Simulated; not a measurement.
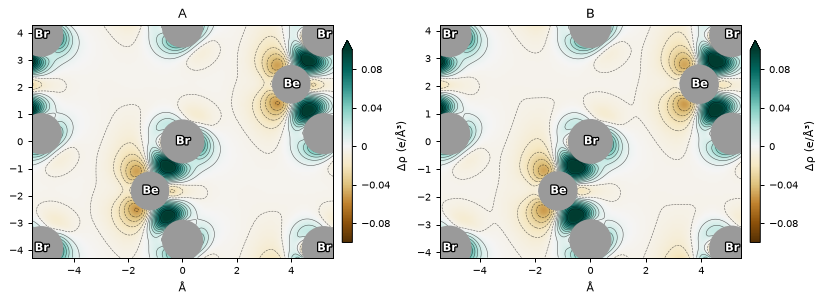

BeBr$_{2}$: deformation density on the (101) plane of the conventional cell at two volumes, with the same fractional coordinates and one colour scale. Grey discs cover the cores. Panel B has 94 % of the volume of panel A.

Space group Ibam.

These are results of DFT PBE, scalar-relativistic, plane waves, PAW, not measurements.

What changes between the database cell and the scaled one?

From A to B, Be–Br goes from 2.19 to 2.14 Å, and Δρ at its midpoint from +0.12 to +0.13 e/Å³.
The pressure is 1.4 GPa in A and 4.3 GPa in B.
Bader charges stay at Be +1.64 and Br −0.82 e.
The rearranged charge is 0.15 e an atom in A and 0.15 e in B.
The scaled cell isn't relaxed: forces reach 0.7 eV/Å.

Timing: two timed runs behind this (inputs of 6 atoms) needed 35 s of wall time each, on 2 threads of Arm Neoverse V1. The hosts were shared with other jobs. The program was a development build.
